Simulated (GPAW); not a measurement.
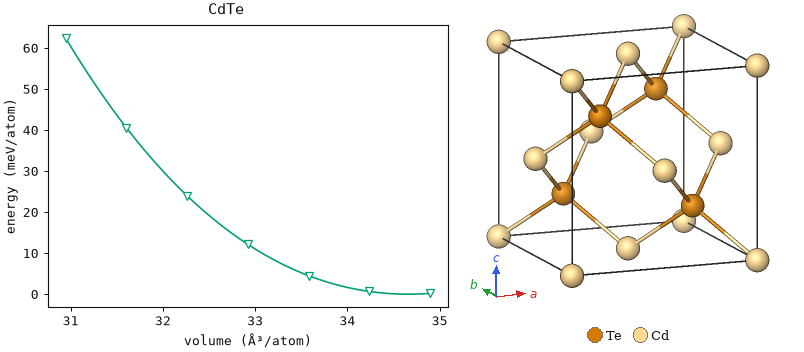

The plot gives the computed energy against volume for CdTe, space group F-43m (No. 216). The conventional cell is drawn beside the plot.

Cell as given: a = 4.533 Å, b = 4.533 Å, c = 4.533 Å, α = 60.00°, β = 60.00°, γ = 60.00°; 2 atoms.

Computed with GPAW 26.7.0: PAW DFT in plane waves, on a grid or in atomic orbitals, no spin polarisation; energies at scaled volumes of the given cell, shape and fractions fixed, counted from the fit's minimum, third-order Birch-Murnaghan fit. Level: vdW-DF-cx.

k mesh 6×6×6; occupations Fermi–Dirac; smearing width 0.05 eV; potentials GPAW PAW data sets (gpaw data 1.2.1); wave cutoff 600 eV; program settings basis pw.

Give the values behind the plot as a table.

| volume (Å³/atom) | energy (meV/atom) |
| --- | --- |
| 30.95 | 62.42 |
| 31.61 | 40.57 |
| 32.26 | 23.99 |
| 32.92 | 12.13 |
| 33.58 | 4.50 |
| 34.24 | 0.68 |
| 34.90 | 0.19 |

Timing: the vdW-DF-cx equation of state behind this (2 atoms in its input) needed 2.1 min of wall time on one thread of Intel Xeon Platinum 8375C (Ice Lake). The host was shared, so the time is rough.
